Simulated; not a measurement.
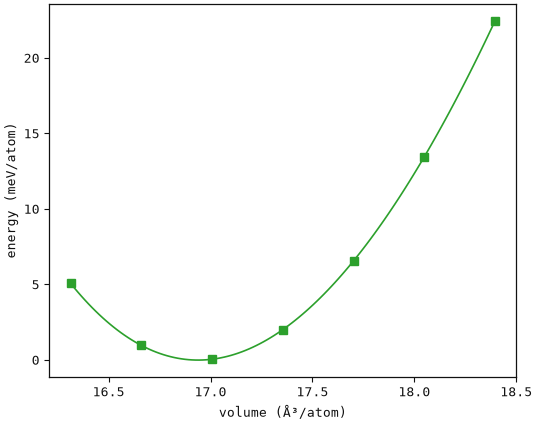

The figure shows the energy against volume for MgSi, space group P4/mmm (No. 123).

The given structure:
```cif
data_structure
_symmetry_space_group_name_H-M 'P 1'
_symmetry_Int_Tables_number 1
_cell_length_a 2.9084
_cell_length_b 2.9084
_cell_length_c 4.1034
_cell_angle_alpha 90.000
_cell_angle_beta 90.000
_cell_angle_gamma 90.000
_cell_volume 34.71
loop_
_atom_site_label
_atom_site_type_symbol
_atom_site_fract_x
_atom_site_fract_y
_atom_site_fract_z
_atom_site_occupancy
Si1 Si 0.50000 0.50000 0.50000 1
Mg1 Mg 0.00000 0.00000 0.00000 1
```

Calculation: all-electron LAPW DFT, no spin polarisation; energies at scaled volumes of the given cell, shape and fractions fixed, counted from the fit's minimum, third-order Birch-Murnaghan fit. Level: PBEsol.

- k mesh: 9×9×7
- occupations: Fermi–Dirac
- smearing width: 0.05 eV
- potentials: all electron LAPW, scalar relativistic
- program settings: basis error eV/atom 0.0005

From this curve and the settings, what does the calculation give for the pressure at the same points?

The pressure falls from 2.68 GPa at volume 16.31 Å³/atom to −4.60 GPa at 18.40 Å³/atom, and changes sign near 16.94 Å³/atom.

| volume (Å³/atom) | pressure (GPa) |
| --- | --- |
| 16.31 | 2.68 |
| 16.66 | 1.14 |
| 17.01 | −0.26 |
| 17.35 | −1.52 |
| 17.70 | −2.66 |
| 18.05 | −3.68 |
| 18.40 | −4.60 |

Note: the atomic fractions, and in a volume scan the shape, are frozen while scaling, which makes layered, chain and framework solids too stiff.

The PBEsol equation of state behind this (2 atoms in its input) took 29 s of wall time on one thread of Arm Neoverse V2. The host was shared with other jobs. The program was a development build.
